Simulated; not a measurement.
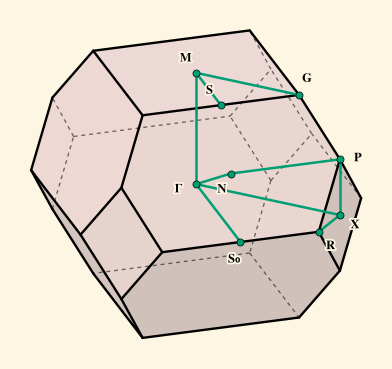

Crystal: CdSiP₂, the geometry relaxed (final pressure about -1.9 GPa) with the program, DFT, PAW plane waves, pbe; the starting structure was generated, so it need not be a known form of this composition. The figure shows the first Brillouin zone with its special points and a band path. All values are computed from the atomic coordinates in the standard setting (tolerance 0.002 Å).

Labels and path follow the convention of Hinuma et al. (2017), as computed by seekpath.

Q: What lattice type do the shape and the labels point to?

A: A body-centred tetragonal lattice (tI; extended symbol tI2). The zone is a truncated octahedron in its combinatorial type: 14 faces (6 with 4 edges, 8 with 6 edges), 36 edges, 24 vertices.

Q: In which order does the conventional band path visit the special points?

A: Γ–X–P–N–Γ–M–S | S₀–Γ | X–R | G–M

Timing: the run behind this (8 atoms in its input) needed 71 s of wall time on 2 threads of Arm Neoverse V1, with a peak memory of 0.47 GiB. The host was shared with other jobs. The program was a development build.
